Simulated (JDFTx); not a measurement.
# Run report: Na$_{2}$Te, geometry relaxation (part 1 of 2)

The run: geometry relaxation of Na$_{2}$Te (Fm-3m, 3 atoms in the cell). Method and program: Kohn-Sham DFT of a periodic cell, PBEsol, PseudoDojo-SR-PBEsol-0.4.1-standard, no spin polarisation (JDFTx 1.7.0 (patched build)).

The structure derives from an entry of the Crystallography Open Database.

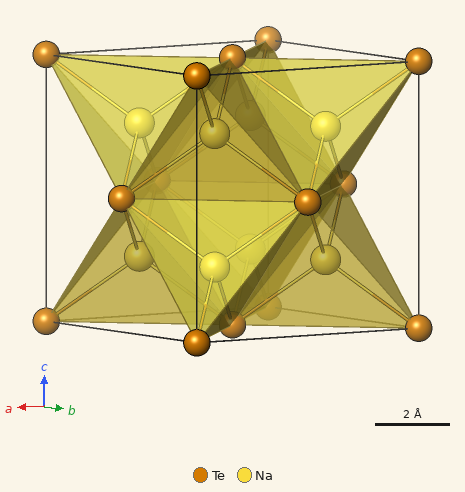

*The starting structure (polyhedral view of the cell 4 times as large as that of the calculation, set on its symmetry axes, seen at an oblique angle; polyhedra are completed across the faces of the cell).*

Input file
```
lattice Face-Centered Cubic 13.8214568755
coords-type Lattice
ion Te     0.0000000000     0.0000000000     0.0000000000 1
ion Na     0.7500000000     0.7500000000     0.7500000000 1
ion Na     0.2500000000     0.2500000000     0.2500000000 1

ion-species pseudo/Te.upf
ion-species pseudo/Na.upf
elec-cutoff 44 352
elec-ex-corr gga-PBEsol
kpoint-folding 6 6 6
elec-smearing Fermi 0.0018374661
elec-n-bands 24
electronic-SCF nIterations 100 energyDiffThreshold 1e-09
electronic-minimize nIterations 30 energyDiffThreshold 1e-7
forces-output-coords Cartesian
lattice-minimize nIterations 40 energyDiffThreshold 1e-6

dump-name run.$VAR
dump End Ecomponents EigStats BandEigs Kpoints Forces Stress ElecDensity Dtot KEdensity
```

Machine: 2 threads of AMD EPYC (Zen 3), 32 GiB of memory available, shared host.

Launched with:
```bash
jdftx -c 2 -i Na2Te.in -o Na2Te.out
```

Output
```
*************** JDFTx 1.7.0 (patched build) ***************

Input parsed successfully to the following command list (including defaults):
[... the input with its defaults ...]

---------- Setting up symmetries ----------

Found 48 point-group symmetries of the bravais lattice
Found 48 space-group symmetries with basis
Applied RMS atom displacement 0 bohrs to make symmetries exact.

---------- Initializing the Grid ----------
R =
[            0      6.91073      6.91073  ]
[      6.91073            0      6.91073  ]
[      6.91073      6.91073            0  ]
unit cell volume = 660.087
G =
[  -0.454596   0.454596   0.454596  ]
[   0.454596  -0.454596   0.454596  ]
[   0.454596   0.454596  -0.454596  ]
Minimum fftbox size, Smin = [  84  84  84  ]
Chosen fftbox size, S = [  84  84  84  ]

---------- Initializing tighter grid for wavefunction operations ----------
R =
[            0      6.91073      6.91073  ]
[      6.91073            0      6.91073  ]
[      6.91073      6.91073            0  ]
unit cell volume = 660.087
G =
[  -0.454596   0.454596   0.454596  ]
[   0.454596  -0.454596   0.454596  ]
[   0.454596   0.454596  -0.454596  ]
Minimum fftbox size, Smin = [  60  60  60  ]
Chosen fftbox size, S = [  60  60  60  ]

---------- Exchange Correlation functional ----------
Initalized PBEsol GGA exchange.
Initalized PBEsol GGA correlation.

---------- Setting up pseudopotentials ----------
Width of ionic core gaussian charges (only for fluid interactions / plotting) set to 0

Reading pseudopotential file 'pseudo/Te.upf':
  'Te' pseudopotential, 'PBESOL' functional
  Generated using ONCVPSP code by D. R. Hamann
  16 valence electrons, 3 orbitals, 6 projectors, 1001 radial grid points, with lMax = 2
    4D    l: 2   occupation: 10.0   eigenvalue: -1.528329
    5S    l: 0   occupation:  2.0   eigenvalue: -0.556831
    5P    l: 1   occupation:  4.0   eigenvalue: -0.219319
  Core radius for overlap checks: 2.04 bohrs.

Reading pseudopotential file 'pseudo/Na.upf':
  'Na' pseudopotential, 'PBESOL' functional
  Generated using ONCVPSP code by D. R. Hamann
  9 valence electrons, 3 orbitals, 4 projectors, 1001 radial grid points, with lMax = 1
    2S    l: 0   occupation:  2.0   eigenvalue: -2.079057
    2P    l: 1   occupation:  6.0   eigenvalue: -1.053074
    3S    l: 0   occupation:  1.0   eigenvalue: -0.099413
  Core radius for overlap checks: 1.48 bohrs.

Initialized 2 species with 3 total atoms.

Folded 1 k-points by 6x6x6 to 216 k-points.

---------- Setting up k-points, bands, fillings ----------
Reduced to 16 k-points under symmetry.
Computing the number of bands and number of electrons
Calculating initial fillings.
nElectrons:  34.000000   nBands: 24   nStates: 16

----- Setting up reduced wavefunction bases (one per k-point) -----
average nbasis = 9201.495 , ideal nbasis = 9201.836

---------- Setting up ewald sum ----------
Optimum gaussian width for ewald sums = 2.933634 bohr.
Real space sum over 1331 unit cells with max indices [  5  5  5  ]
Reciprocal space sum over 3375 terms with max indices [  7  7  7  ]

---------- Allocating electronic variables ----------
Initializing wave functions:  linear combination of atomic orbitals
Note: number of bands (24) exceeds available atomic orbitals (19)
Te pseudo-atom occupations:   s ( 2 )  p ( 4 )  d ( 10 )
Na pseudo-atom occupations:   s ( 2 1 )  p ( 6 )
	FillingsUpdate:  mu: +0.183349023  nElectrons: 34.000000
LCAOMinimize: Iter:   0  F: -184.6523865231857826  |grad|_K:  2.418e-03  alpha:  1.000e+00
	FillingsUpdate:  mu: +0.160602956  nElectrons: 34.000000
LCAOMinimize: Iter:   1  F: -184.6712022520325149  |grad|_K:  3.122e-05  alpha:  6.386e-01  linmin: -1.047e-01  cgtest:  4.133e-01
LCAOMinimize: Encountered beta<0, resetting CG.
[... 4 lines of inner loops ...]
LCAOMinimize: Encountered beta<0, resetting CG.
	FillingsUpdate:  mu: +0.160412573  nElectrons: 34.000000
LCAOMinimize: Iter:   4  F: -184.6712062599516457  |grad|_K:  3.686e-08  alpha:  9.335e-01  linmin: -1.497e-04  cgtest:  2.133e-03
LCAOMinimize: Converged (|Delta F|<1.000000e-06 for 2 iters).

--------- Lattice Minimization ---------

-------- Electronic minimization -----------
Will mix electronic density at each iteration.
	FillingsUpdate:  mu: +0.160412573  nElectrons: 34.000000
	FillingsUpdate:  mu: +0.151040617  nElectrons: 34.000000
SCF: Cycle:  0   F: -184.697695969334404   dF: -2.649e-02   |Residual|: 7.196e-02   |deigs|: 9.590e-02
	FillingsUpdate:  mu: +0.142759682  nElectrons: 34.000000
SCF: Cycle:  1   F: -184.710012801306249   dF: -1.232e-02   |Residual|: 2.800e-02   |deigs|: 2.216e-02
	FillingsUpdate:  mu: +0.137495559  nElectrons: 34.000000
SCF: Cycle:  2   F: -184.712272931621783   dF: -2.260e-03   |Residual|: 4.000e-03   |deigs|: 1.337e-02
	FillingsUpdate:  mu: +0.137404787  nElectrons: 34.000000
SCF: Cycle:  3   F: -184.712275714535849   dF: -2.783e-06   |Residual|: 7.029e-04   |deigs|: 6.800e-04
	FillingsUpdate:  mu: +0.137332639  nElectrons: 34.000000
SCF: Cycle:  4   F: -184.712276527416122   dF: -8.129e-07   |Residual|: 4.455e-04   |deigs|: 2.085e-04
	FillingsUpdate:  mu: +0.137312015  nElectrons: 34.000000
SCF: Cycle:  5   F: -184.712276642802067   dF: -1.154e-07   |Residual|: 9.869e-05   |deigs|: 1.628e-04
	FillingsUpdate:  mu: +0.137309414  nElectrons: 34.000000
SCF: Cycle:  6   F: -184.712276662082644   dF: -1.928e-08   |Residual|: 6.466e-05   |deigs|: 5.831e-05
	FillingsUpdate:  mu: +0.137314130  nElectrons: 34.000000
SCF: Cycle:  7   F: -184.712276666868547   dF: -4.786e-09   |Residual|: 2.290e-05   |deigs|: 1.610e-04
	FillingsUpdate:  mu: +0.137315235  nElectrons: 34.000000
SCF: Cycle:  8   F: -184.712276668391638   dF: -1.523e-09   |Residual|: 1.753e-05   |deigs|: 5.809e-05
	FillingsUpdate:  mu: +0.137318129  nElectrons: 34.000000
SCF: Cycle:  9   F: -184.712276668701804   dF: -3.102e-10   |Residual|: 7.528e-06   |deigs|: 2.155e-05
	FillingsUpdate:  mu: +0.137318046  nElectrons: 34.000000
SCF: Cycle: 10   F: -184.712276668788860   dF: -8.706e-11   |Residual|: 6.202e-06   |deigs|: 1.027e-04
SCF: Converged (|Delta E|<1.000000e-09 for 2 iters).

Setting wave functions to eigenvectors of Hamiltonian
# Lattice vectors:
R =
[            0      6.91073      6.91073  ]
[      6.91073            0      6.91073  ]
[      6.91073      6.91073            0  ]
unit cell volume = 660.087

# Strain tensor in Cartesian coordinates:
[            0            0            0  ]
[            0            0            0  ]
[            0            0            0  ]

# Stress tensor in Cartesian coordinates [Eh/a0^3]:
[  1.75461e-05            0            0  ]
[            0  1.75461e-05            0  ]
[            0            0  1.75461e-05  ]

# Ionic positions in lattice coordinates:
ion Te   0.000000000000000   0.000000000000000   0.000000000000000 1
ion Na   0.750000000000000   0.750000000000000   0.750000000000000 1
ion Na   0.250000000000000   0.250000000000000   0.250000000000000 1

# Forces in Cartesian coordinates:
force Te   0.000000000000000  -0.000000000000000  -0.000000000000000 1
force Na   0.000000000000000  -0.000000000000000   0.000000000000000 1
force Na   0.000000000000000   0.000000000000000  -0.000000000000000 1

# Energy components:
   Eewald =      -92.4260089249290644
       EH =       70.6524709895041951
     Eloc =     -189.5733277903112537
      Enl =      -59.2077590320061233
      Exc =      -37.9179510676272713
 Exc_core =       11.3310414527597967
       KE =      112.4292577038303307
-------------------------------------
     Etot =     -184.7122766687793387
       TS =        0.0000000000095252
-------------------------------------
        F =     -184.7122766687888600

LatticeMinimize: Iter:   0  F: -184.712276668788860  |grad|_K:  2.304e-03

#--- Lowdin population analysis ---
# oxidation-state Te -1.051
# oxidation-state Na +0.565 +0.565

-------- Electronic minimization -----------
Will mix electronic density at each iteration.
	FillingsUpdate:  mu: +0.137318046  nElectrons: 34.000000
	FillingsUpdate:  mu: +0.137444188  nElectrons: 34.000000
SCF: Cycle:  0   F: -184.712281934919247   dF: -2.456e-07   |Residual|: 5.717e-05   |deigs|: 3.747e-05
	FillingsUpdate:  mu: +0.137450447  nElectrons: 34.000000
SCF: Cycle:  1   F: -184.712281943776389   dF: -8.857e-09   |Residual|: 2.511e-05   |deigs|: 2.051e-05
	FillingsUpdate:  mu: +0.137455005  nElectrons: 34.000000
SCF: Cycle:  2   F: -184.712281945656343   dF: -1.880e-09   |Residual|: 4.346e-06   |deigs|: 1.742e-05
	FillingsUpdate:  mu: +0.137454797  nElectrons: 34.000000
SCF: Cycle:  3   F: -184.712281945699488   dF: -4.314e-11   |Residual|: 2.593e-06   |deigs|: 9.089e-06
	FillingsUpdate:  mu: +0.137455058  nElectrons: 34.000000
SCF: Cycle:  4   F: -184.712281945709179   dF: -9.692e-12   |Residual|: 9.162e-07   |deigs|: 8.235e-06
SCF: Converged (|Delta E|<1.000000e-09 for 2 iters).

Setting wave functions to eigenvectors of Hamiltonian
LatticeMinimize: 	Wolfe criterion not satisfied: alpha: 1  (E-E0)/|gdotd0|: -0.994101  gdotd/gdotd0: 0.98461 (taking cubic step)

-------- Electronic minimization -----------
Will mix electronic density at each iteration.
	FillingsUpdate:  mu: +0.137455058  nElectrons: 34.000000
	FillingsUpdate:  mu: +0.137706297  nElectrons: 34.000000
SCF: Cycle:  0   F: -184.712292191365094   dF: -9.801e-07   |Residual|: 1.261e-04   |deigs|: 8.473e-06
	FillingsUpdate:  mu: +0.137719228  nElectrons: 34.000000
SCF: Cycle:  1   F: -184.712292232096246   dF: -4.073e-08   |Residual|: 4.654e-05   |deigs|: 3.680e-05
	FillingsUpdate:  mu: +0.137727248  nElectrons: 34.000000
SCF: Cycle:  2   F: -184.712292238781743   dF: -6.685e-09   |Residual|: 1.210e-05   |deigs|: 2.216e-05
	FillingsUpdate:  mu: +0.137727319  nElectrons: 34.000000
SCF: Cycle:  3   F: -184.712292238910322   dF: -1.286e-10   |Residual|: 7.758e-06   |deigs|: 5.384e-06
	FillingsUpdate:  mu: +0.137727992  nElectrons: 34.000000
SCF: Cycle:  4   F: -184.712292238950369   dF: -4.005e-11   |Residual|: 1.685e-06   |deigs|: 4.871e-06
SCF: Converged (|Delta E|<1.000000e-09 for 2 iters).

Setting wave functions to eigenvectors of Hamiltonian
LatticeMinimize: 	Wolfe criterion not satisfied: alpha: 3  (E-E0)/|gdotd0|: -2.93321  gdotd/gdotd0: 0.950825 (taking cubic step)

-------- Electronic minimization -----------
Will mix electronic density at each iteration.
	FillingsUpdate:  mu: +0.137727992  nElectrons: 34.000000
	FillingsUpdate:  mu: +0.138231667  nElectrons: 34.000000
SCF: Cycle:  0   F: -184.712311620059836   dF: -3.958e-06   |Residual|: 2.492e-04   |deigs|: 1.797e-05
	FillingsUpdate:  mu: +0.138257075  nElectrons: 34.000000
SCF: Cycle:  1   F: -184.712311753362656   dF: -1.333e-07   |Residual|: 9.504e-05   |deigs|: 7.105e-05
	FillingsUpdate:  mu: +0.138273769  nElectrons: 34.000000
SCF: Cycle:  2   F: -184.712311779836938   dF: -2.647e-08   |Residual|: 2.580e-05   |deigs|: 4.567e-05
	FillingsUpdate:  mu: +0.138273540  nElectrons: 34.000000
SCF: Cycle:  3   F: -184.712311780173764   dF: -3.368e-10   |Residual|: 1.568e-05   |deigs|: 2.889e-06
	FillingsUpdate:  mu: +0.138274857  nElectrons: 34.000000
SCF: Cycle:  4   F: -184.712311780289809   dF: -1.160e-10   |Residual|: 3.805e-06   |deigs|: 2.003e-06
SCF: Converged (|Delta E|<1.000000e-09 for 2 iters).

Setting wave functions to eigenvectors of Hamiltonian
# Lattice vectors:
R =
[            0      6.90334      6.90334  ]
[      6.90334            0      6.90334  ]
[      6.90334      6.90334            0  ]
unit cell volume = 657.973

# Strain tensor in Cartesian coordinates:
[  -0.00106909            0            0  ]
[            0  -0.00106909            0  ]
[            0            0  -0.00106909  ]

# Stress tensor in Cartesian coordinates [Eh/a0^3]:
[  1.55294e-05            0            0  ]
[            0  1.55294e-05            0  ]
[            0            0  1.55294e-05  ]

# Ionic positions in lattice coordinates:
ion Te  -0.000000000000000  -0.000000000000000   0.000000000000000 1
ion Na   0.750000000000000   0.750000000000000   0.750000000000000 1
ion Na   0.250000000000000   0.250000000000000   0.250000000000000 1

# Forces in Cartesian coordinates:
force Te  -0.000000000000000   0.000000000000000  -0.000000000000000 1
force Na   0.000000000000000  -0.000000000000000   0.000000000000000 1
force Na  -0.000000000000000  -0.000000000000000   0.000000000000000 1

# Energy components:
   Eewald =      -92.5249260094316810
       EH =       70.5839036044481531
     Eloc =     -189.4071343088926369
      Enl =      -59.2073414595164635
      Exc =      -37.9189711091342545
 Exc_core =       11.3310414957750130
       KE =      112.4311160064708304
-------------------------------------
     Etot =     -184.7123117802809986
       TS =        0.0000000000088152
-------------------------------------
        F =     -184.7123117802898093

LatticeMinimize: Iter:   1  F: -184.712311780289809  |grad|_K:  2.033e-03  alpha:  7.000e+00  linmin: -1.000e+00

#--- Lowdin population analysis ---
# oxidation-state Te -1.051
# oxidation-state Na +0.565 +0.565
```
